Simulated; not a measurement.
# Band-structure calculation, with input and output: SiO₂

System: SiO₂ (12 atoms in the cell).
Method: DFT LDA, scalar-relativistic, plane waves, PAW, no spin polarisation.

The structure derives from a Materials Project entry.

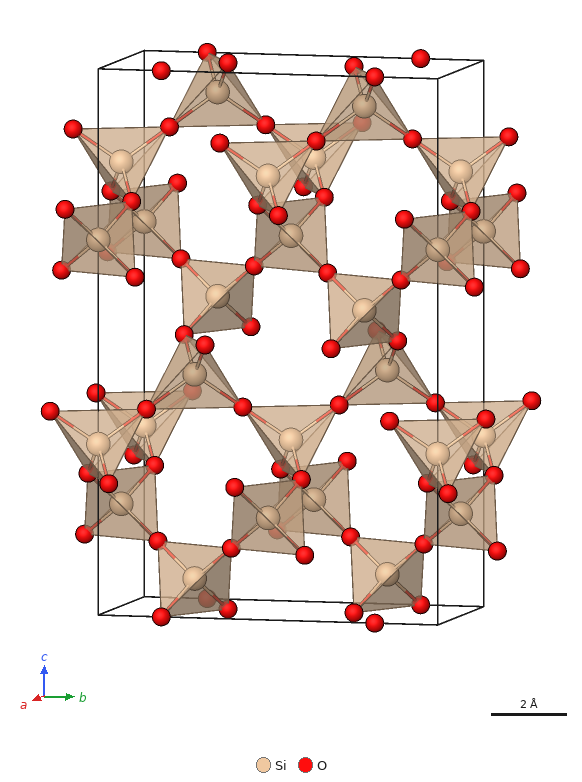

*The structure as given in the input (polyhedral view of the cell 4 times as large as that of the calculation, set on its symmetry axes, seen slightly off an axis; polyhedra are completed across the faces of the cell). An atom can appear more than once, as a periodic image.*

Input:
```yaml
crystal:
  lattice:
    - [0.0, 4.6987278168, 7.3418644369]
    - [2.3472040834, 0.0, 7.3418644369]
    - [2.3472040834, 4.6987278168, 0.0]
  atoms:
    - { symbol: Si, position: [0.5630813687, 0.5630813687, 0.9369186313] }
    - { symbol: Si, position: [0.3130813687, 0.3130813687, 0.6869186313] }
    - { symbol: Si, position: [0.6869186313, 0.6869186313, 0.3130813687] }
    - { symbol: Si, position: [0.9369186313, 0.9369186313, 0.5630813687] }
    - { symbol: O, position: [0.625, 0.125, 0.625] }
    - { symbol: O, position: [0.625, 0.625, 0.125] }
    - { symbol: O, position: [0.625, 0.625, 0.625] }
    - { symbol: O, position: [0.125, 0.625, 0.625] }
    - { symbol: O, position: [0.1856430184, 0.8143569816, 0.1856430184] }
    - { symbol: O, position: [0.8143569816, 0.1856430184, 0.8143569816] }
    - { symbol: O, position: [0.4356430184, 0.0643569816, 0.4356430184] }
    - { symbol: O, position: [0.0643569816, 0.4356430184, 0.0643569816] }
basis:
  ecutwfc: 420
kpoints:
  mp_grid: { grid: [6, 6, 6] }
  band_path:
    path:
      - [[0.0, 0.0, 0.0], [0.5, 0.0, 0.5], [1.0, 0.5, 0.5], [0.5, 0.5, 0.0], [0.0, 0.0, 0.0], [0.0, 0.33793738, 0.33793738]]
      - [[1.0, 0.66206262, 0.66206262], [1.0, 0.5, 0.5]]
      - [[0.5, 0.0, 0.5], [0.5, 0.2131671, 0.7131671]]
      - [[0.5, 0.7868329, 0.2868329], [0.5, 0.5, 0.0]]
    npoints: 10
hamiltonian:
  xc: lda
scf:
  occupations: { method: gaussian, width: 0.02 }
  n_extra_bands: 30
output:
  forces: true
  stress: true
  eigenvalues: true
  populations: true
  dos: { projected: true, de: 0.02, nscf_kmesh: { grid: [9, 9, 9] } }
  bader: false
  write_density: true
  write_potential: true
  elf: true
  volumetric_format: npy
```

Machine: 2 threads of Arm Neoverse V2, 24 GiB of memory available, shared host.

Launch command:
```bash
dft run input.yaml --threads 2 --pin off --max-ram 5120MiB --backend cpu --events-out ev --progress --plain --runs-dir out
```

Output:
```
scf.n_extra_bands = 30 over 32 filled bands (N_el = 64.0): the run solves 62 bands
Engine: dft, aarch64-unknown-linux-gnu
Pseudopotentials: kind: paw
Pseudopotential: Si, paw, valence charge 4, recommended cutoff 420 eV (normal), Si.paw
Pseudopotential: O, paw, valence charge 6, recommended cutoff 420 eV (normal), O.paw
Functional definition: SPW92
  exchange = slater_x
  correlation = pw_c
Crystal: 12 atoms, lattice volume = 161.945 Å³
Basis set: ecut = 420 eV, 3161 PW (Γ)
Bands: 62, of which v1, the nominal top of the filled ones, is band 32 counted from 1 (31 counted from 0)
Symmetry: 8 space group operations
Space group: Fddd (ITA 70), of the structure as read, at distance tolerance 5.5e-5 Å
k-points: 46 of 216
Non-local potential: Si, projectors of the file, l = 0: 2, l = 1: 2, l = 2: 2
Non-local potential: O, projectors of the file, l = 0: 2, l = 1: 2, l = 2: 1
PAW form: soft (Blöchl's): semilocal exchange-correlation on the pseudo side does not see the compensation charge
PAW frozen core: Si, regenerated for the run's functional, and the local potential with it (the file was generated under x = pbe(κ = 0.804, μ = 0.2195149727645171), c = pbe(β = 0.06672455060314922))
PAW frozen core: O, regenerated for the run's functional, and the local potential with it (the file was generated under x = pbe(κ = 0.804, μ = 0.2195149727645171), c = pbe(β = 0.06672455060314922))
PAW one-centre angular grid: Si, 110 points (default); XC on 64 Gauss nodes
PAW one-centre angular grid: O, 110 points (default); XC on 64 Gauss nodes
Initial density: superposition of atomic densities (neutral atoms: chi_scale 0, normalization atom), corrected by the library's trained network
Initial wavefunctions: pseudopotential atomic-orbital guess
Functional: x = slater, c = lda
SCF iter   1: F=—  HF=-6890.751798 eV  |F-HF|=—  |Δ(HF+E_count)|=         —  Δρ=1.35e-2  dr2=2.66e-1  ethr=1.77e-3  ⟨swp⟩=6.0  Hψ=14073  notcnv=0  defer=664
preconditioner: auto → Resta (q_TF=auto, 2.337 Å⁻¹)  ε∞=2.4  [insulator: Δε(μ)=5.431 eV  Ē_g=19.445 eV  σ=0.020 eV  W_gap=1.00  n_scr=30 (ndim 8)  ℏωp=23.3 eV  f_vac=0.186  D(μ)=0.00/eV (n_scr^D=0)  ε∞_Penn≈2.4]
SCF iter   2: F=—  HF=-6890.676537 eV  |F-HF|=—  |Δ(HF+E_count)|=   7.53e-2  Δρ=3.77e-3  dr2=7.52e-3  ethr=4.15e-4  ⟨swp⟩=3.0  Hψ=4980  notcnv=0  defer=1055
SCF iter   3: F=—  HF=-6890.674213 eV  |F-HF|=—  |Δ(HF+E_count)|=   2.32e-3  Δρ=1.61e-3  dr2=2.50e-3  ethr=1.18e-5  ⟨swp⟩=3.0  Hψ=3482  notcnv=0  defer=1055
SCF iter   4: F=—  HF=-6890.673623 eV  |F-HF|=—  |Δ(HF+E_count)|=   5.90e-4  Δρ=7.21e-4  dr2=4.85e-4  ethr=3.90e-6  ⟨swp⟩=1.0  Hψ=1797  notcnv=0  defer=1055
SCF iter   5: F=—  HF=-6890.673493 eV  |F-HF|=—  |Δ(HF+E_count)|=   1.31e-4  Δρ=1.53e-4  dr2=2.36e-5  ethr=7.58e-7  ⟨swp⟩=1.0  Hψ=1797  notcnv=0  defer=1055
SCF iter   6: F=—  HF=-6890.673488 eV  |F-HF|=—  |Δ(HF+E_count)|=   4.75e-6  Δρ=2.28e-5  dr2=4.91e-7  ethr=3.69e-8  ⟨swp⟩=2.1  Hψ=2933  notcnv=0  defer=1055
SCF iter   7: F=-6890.673488 eV  HF=-6890.673488 eV  |F-HF|=4.79e-9  |Δ(HF+E_count)|=   1.37e-7  Δρ=4.73e-6  dr2=2.02e-8  ethr=1.56e-10  ⟨swp⟩=18.6  Hψ=24618  notcnv=0
SCF 1 converged in 7 iterations: F = -6890.673488 eV  dr2 = 2.02e-8
  greatest PAW one-centre occupation: 0.859 electrons in one spin orbital (limit 2), on the O atom at site 11 (counted from 0), in its partial waves of l = 0
NSCF: frozen V_eff on 84 k-points
NSCF: frozen V_eff on 125 k-points
SCF converged after 7 iterations
Free energy (F): -6890.673488 eV
Harris-Foulkes:  -6890.673488 eV  (|F-HF|=4.79e-9)
Internal energy: -6890.673488 eV  (E = F + TS)
E sigma→0 (E₀):  -6890.673488 eV
Fermi energy:    4.357722 eV
--- Per-component energies (eV) ---
  E_band       = -338.764557
  E_kinetic    = 1603.814523
  E_local      = -4249.288261  (includes V_loc(G=0)·N_el)
  E_nonlocal   = 502.566792
  E_hartree    = 1531.322063
  E_xc         = -803.053082
  E_vxc        = -939.756698  (∫ρ·V_xc dr)
  E_paw        = -3132.866421  (= ΣΔE_a)
  E_vpaw       = -318.762734  (= ΣTr[D̂ρ^β])
  E_aug_tail   = 0.021343  (compensation charges beyond the density's cutoff)
  E_ewald      = -2344.303140
  E_core_change = 1.112695  (= ΣΔE_core)
  E_smearing   = -0.000000  (= −TS)
  E_closure    = 0.000000  (closes the sum)
  Σ components = -6890.673488   (vs F -6890.673488, Δ=0.00e0)
--- Forces (eV/Å), atoms counted from 1 ---
  atom   1  Si     0.00000000    -0.00000000    -0.00030207
  atom   2  Si     0.00000000     0.00000000    -0.00030207
  atom   3  Si     0.00000000     0.00000000     0.00030207
  atom   4  Si    -0.00000000     0.00000000     0.00030207
  atom   5  O      0.00000000     0.00000000     0.00000000
  atom   6  O      0.00000000     0.00000000     0.00000000
  atom   7  O      0.00000000    -0.00000000     0.00000000
  atom   8  O      0.00000000     0.00000000     0.00000000
  atom   9  O      0.00000000     0.00013862     0.00000000
  atom  10  O      0.00000000    -0.00013862     0.00000000
  atom  11  O      0.00000000     0.00013862     0.00000000
  atom  12  O      0.00000000    -0.00013862     0.00000000
  max |Σ_I F_I| component: 5.42e-20 eV/Å
--- Stress (GPa, compression-positive) ---
       -0.011838       0.000000       0.000000
        0.000000      -0.006079       0.000000
        0.000000       0.000000      -0.000754
  P = ⅓ Tr σ = -0.0062 GPa (-0.062 kbar)
--- Band table (eV; the first three rows and the last of 46) ---
  k-point 0: bands = ["-17.6640", "-16.6931", "-16.6927", "-15.5462", "-15.5006", "-15.4065", "-15.3866", "-15.3777", "-8.1080", "-6.2534", "-5.3250", "-4.4037", "-4.2641", "-3.8538", "-3.6037", "-3.4008", "-1.6457", "-1.1442", "-1.1329", "-1.0960", "-0.8808", "-0.6511", "-0.5803", "-0.2359", "-0.1923", "-0.0786", "0.3717", "0.7634", "0.9434", "1.1232", "1.5380", "1.5581", "7.1573", "9.6988", "9.7070", "10.1104", "10.1614", "11.2145", "11.5836", "11.8540", "12.6196", "13.1400", "13.2180", "13.8207", "13.8662", "13.9948", "14.6838", "14.7542", "14.9192", "15.1281", "15.7213", "16.0475", "16.2971", "16.5080", "16.5141", "16.6362", "16.8401", "17.4539", "18.7267", "18.8923", "18.9444", "18.9676"]
  k-point 1: bands = ["-17.5688", "-16.8090", "-16.5466", "-15.6392", "-15.5200", "-15.4440", "-15.4141", "-15.4054", "-7.8568", "-6.3778", "-5.4193", "-4.3367", "-4.0813", "-3.8568", "-3.6965", "-3.4373", "-1.6789", "-1.4800", "-1.0893", "-1.0474", "-0.7231", "-0.5495", "-0.4481", "-0.3263", "-0.2310", "-0.1500", "0.4972", "0.7541", "0.8678", "1.1316", "1.4130", "1.4794", "7.6123", "9.9396", "10.0361", "10.1450", "10.4767", "11.1490", "11.5479", "12.0148", "12.1295", "12.6885", "12.8615", "13.3358", "13.9568", "14.4583", "14.6071", "14.7096", "14.8958", "14.9602", "15.5328", "15.7506", "16.2102", "16.3939", "16.5494", "16.6962", "16.9013", "18.0249", "18.4719", "18.8317", "18.9075", "19.0244"]
  k-point 2: bands = ["-17.3215", "-16.8452", "-16.4826", "-15.9597", "-15.5344", "-15.4734", "-15.4561", "-15.4231", "-7.3557", "-6.4619", "-5.6043", "-4.3968", "-4.1357", "-3.7331", "-3.6087", "-3.4431", "-1.7349", "-1.6763", "-1.1693", "-0.9800", "-0.8916", "-0.6605", "-0.3919", "-0.2766", "-0.1707", "0.2432", "0.4736", "0.6460", "0.8319", "1.1531", "1.2729", "1.3091", "8.6772", "10.3598", "10.4975", "10.6993", "10.8176", "11.0877", "11.4493", "11.6128", "11.8981", "12.1992", "12.8200", "13.1806", "13.4904", "13.8919", "14.0641", "14.4340", "14.6040", "14.7497", "15.1788", "15.5167", "16.0231", "16.3941", "16.7015", "17.3008", "17.4272", "17.9782", "18.1655", "18.5701", "18.8374", "19.2488"]
  k-point 45: bands = ["-17.3998", "-17.3998", "-15.8360", "-15.8360", "-15.5239", "-15.5239", "-15.3818", "-15.3818", "-7.4221", "-7.4221", "-4.3307", "-4.3307", "-4.2480", "-4.2480", "-3.6473", "-3.6473", "-1.4310", "-1.4310", "-0.8402", "-0.8402", "-0.7323", "-0.7323", "-0.5516", "-0.5516", "-0.2311", "-0.2311", "0.7597", "0.7597", "0.9258", "0.9258", "1.4048", "1.4048", "8.3073", "8.3073", "10.1622", "10.1622", "10.6673", "10.6673", "11.6278", "11.6278", "12.4648", "12.4648", "13.6154", "13.6154", "13.9022", "13.9022", "15.2820", "15.2820", "15.5844", "15.5844", "15.6825", "15.6825", "16.0404", "16.0404", "16.7121", "16.7121", "16.9979", "16.9979", "18.1163", "18.1163", "19.3844", "19.3844"]
--- Löwdin populations: 12 sites ---
  site symbol       q [e]
     0     Si      2.2383
     1     Si      2.2383
     2     Si      2.2383
     3     Si      2.2383
     4      O      6.7729
     5      O      6.7729
     6      O      6.7729
     7      O      6.7729
     8      O      6.7682
     9      O      6.7682
    10      O      6.7682
    11      O      6.7682
  spilling = 0.013790 (of n_electrons = 64.000000)
```

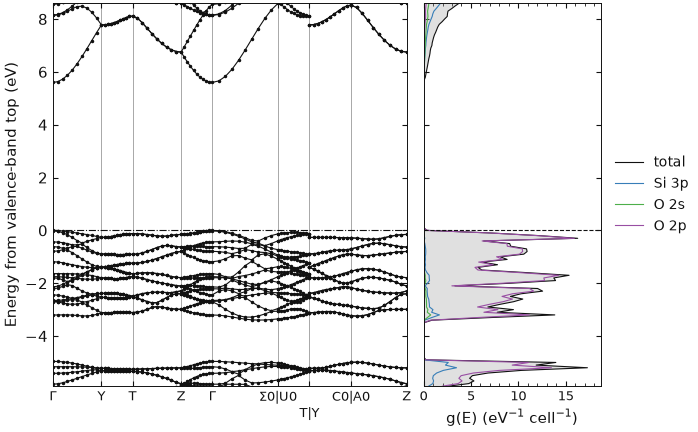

*Band structure along Γ–Y–T–Z–Γ–Σ0|U0–T|Y–C0|A0–Z and density of states (projected on Löwdin-orthogonalised atomic shells), with energies from the valence-band top.*

There is a gap of 5.60 eV on this path, direct, at Γ.

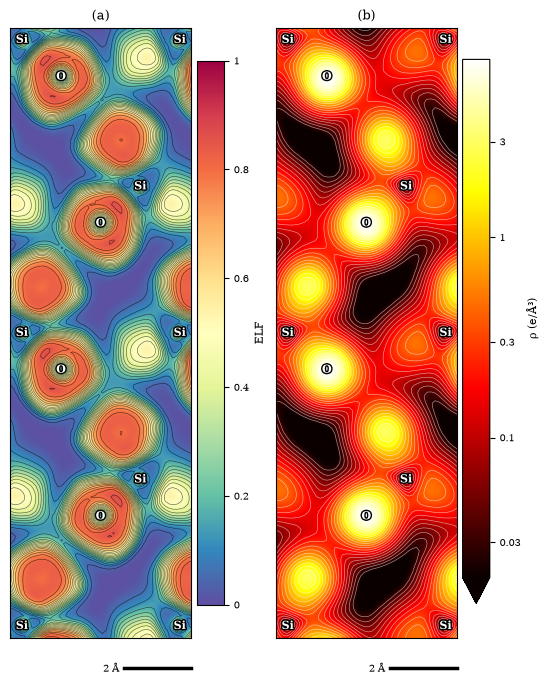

*(a) ELF; (b) valence electron density on the (011) plane of the conventional cell.*

Atoms in the plane: Si and O. Si–O (1.61 Å): the density is about 1.3 e/Å³ at the midpoint; the ELF peaks at about 0.85 between the atoms, which marks a polar covalent bond. Away from the nuclei the density in this plane falls to 0.01 e/Å³ at its lowest. Core electrons are frozen (PAW), so the fields are smoothed inside the atomic spheres.

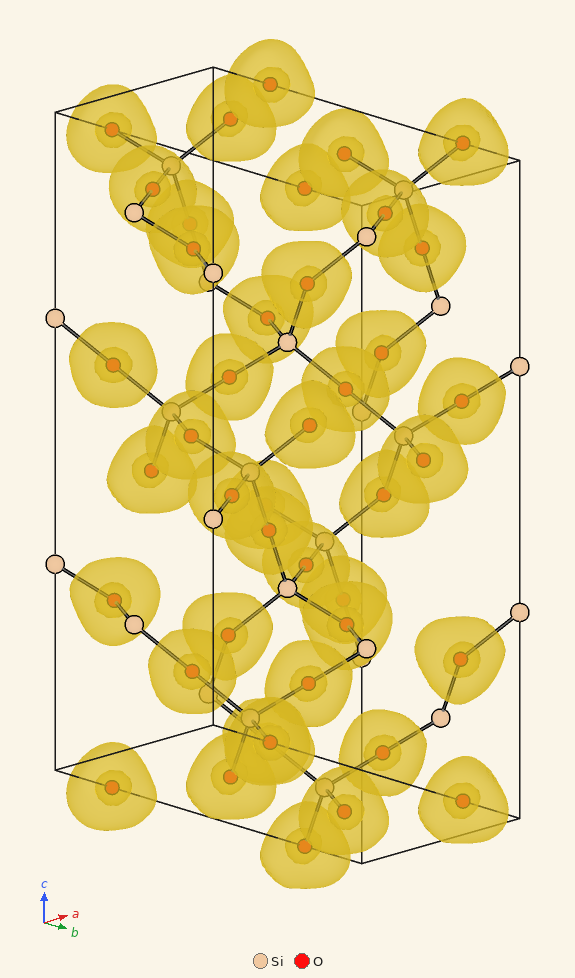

*Isosurface of the electron localisation function at 0.7 (yellow), seen at an oblique angle. Core shells and regions of very low density are left out. Sticks mark near contacts. The outline is the cell set on symmetry axes.*

Summary:

```json
{"quantity": "outcome", "value": "converged"}
{"quantity": "space group (tolerance 0.01 Å)", "value": "Fddd (70)"}
{"quantity": "electrons treated", "value": "64"}
{"quantity": "free energy", "value": "−6890.6735 eV"}
{"quantity": "Fermi energy", "value": "4.358 eV"}
{"quantity": "gap on the k-point mesh", "value": "5.60 eV"}
{"quantity": "gap on the band path", "value": "5.60 eV"}
{"quantity": "pressure", "value": "−0.01 GPa"}
{"quantity": "largest force (length of the vector)", "value": "under 0.001 eV/Å"}
{"quantity": "wall time", "value": "64 s (CPU time 2.1 min)"}
{"quantity": "peak memory", "value": "0.91 GiB"}
```
